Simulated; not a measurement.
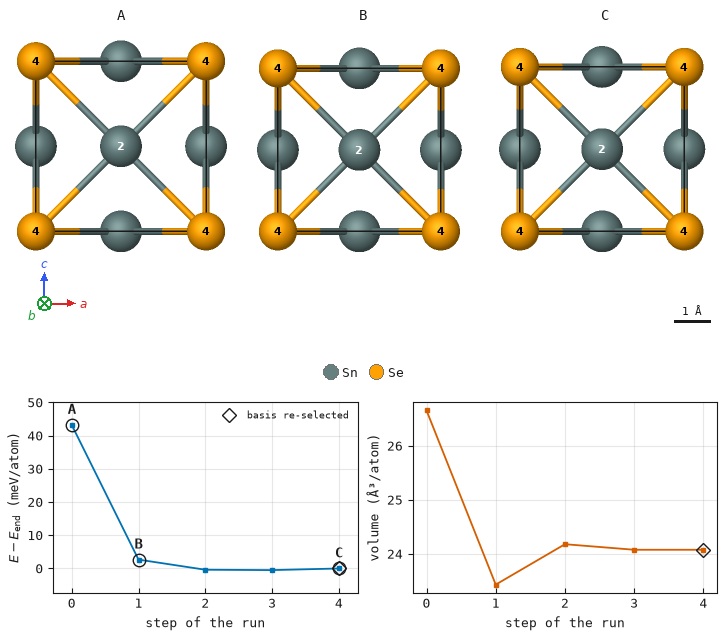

Frames of a relaxation of a crystal of Sn$_{3}$Se (set up in Pm-3m), marked on the history of the run. The picture is a ball-and-stick view of the cell of the calculation, seen along the b axis.

The run lets cell and atoms move.

The calculation used Kohn-Sham DFT of a periodic cell, PBEsol with D3(BJ), built-in PAW.

Input
```yaml
crystal:
  lattice:
    - [4.741879, 0.0, 0.0]
    - [0.0, 4.741879, 0.0]
    - [0.0, 0.0, 4.741879]
  atoms:
    - { symbol: Sn, position: [0.5, 0.5, 0.0] }
    - { symbol: Sn, position: [0.5, 0.0, 0.5] }
    - { symbol: Sn, position: [0.0, 0.5, 0.5] }
    - { symbol: Se, position: [0.0, 0.0, 0.0] }
hamiltonian:
  xc: pbesol
  pseudopotentials: { kind: paw }
  dispersion: d3bj
kpoints:
  mp_grid: { grid: [6, 6, 6] }
scf:
  occupations: { method: fermi_dirac, width: 0.05 }
output:
  forces: true
  stress: true
  eigenvalues: true
relax:
  f_tol: 0.01
  max_steps: 40
  cell: { stress_tol: 0.05 }
```

Command:
```bash
dft run input.yaml --threads 2 --pin off --max-ram 5632MiB --backend cpu --events-out ev --progress --plain --runs-dir out
```

### What happens along the run?

Over 3 accepted moves (4 points after the start) the energy falls by 43.2 meV per atom. All forces vanish by symmetry, so only the cell relaxes. Pressure: −4.95 GPa at the start and −0.02 GPa at the end. At 1 point the geometry stayed and the basis and grid were re-selected for the new cell (energy shift of 0.5 meV per atom at most each time). The atoms keep their places relative to the cell (all moves are under 0.005 Å). Cell: a = b = c 4.742 → 4.584 Å (−3.3 %). Volume −9.7 %. Some distances before and after: Se–Sn 3.353 → 3.241 Å. The space group stays Pm-3m (No. 221). Cost: 12 s on 2 threads of Arm Neoverse V2, on a shared host, peak memory 0.41 GiB. Energy changes below include the shifts from bases selected anew. From step 0 to 1: volume −12.1 %, energy −40.6 meV per atom. From step 1 to 4: volume +2.8 %, energy −2.7 meV per atom.

```csv
step,"E − E(0), meV/atom","pressure, GPa","volume, Å³/atom",note
0,0.00,-4.95,26.656,
1,-40.57,1.70,23.432,
2,-43.62,-0.26,24.180,
3,-43.73,-0.01,24.077,
4,-43.24,-0.02,24.077,"same geometry, new basis"
```
